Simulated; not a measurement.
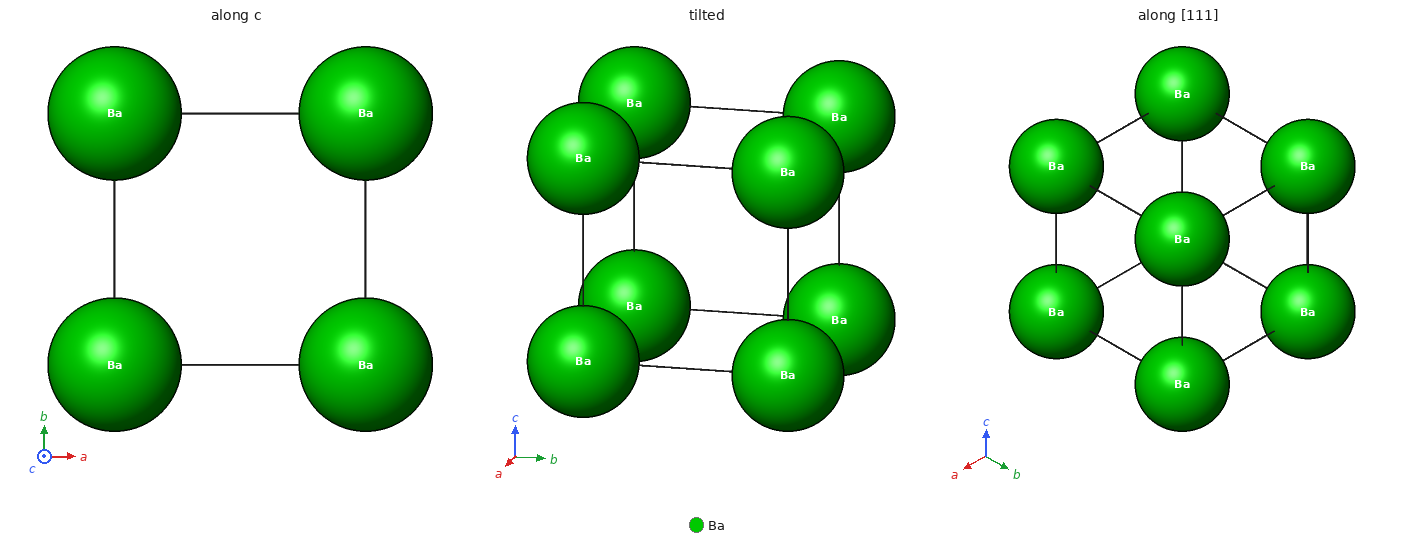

View along the c axis, slightly off an axis and along [111], drawn as a spheres-only model. Atoms at the boundary of the conventional unit cell (the box) are drawn once for each face, edge or corner they touch.

> How many atoms does the cell contain?

1 (barium), counting shared atoms by their share.

> State the lattice type.

Primitive cubic.

> Which known structure type is this?

Simple cubic (α-Po type).

Provenance: a structure listed in the Materials Project. Earlier steps of the study may have refined or changed the cell and positions. A calculation with the program used it as input.

Cost: the LDA single point behind this took 9.6 s on one thread (processor not recorded). The program was a development build.
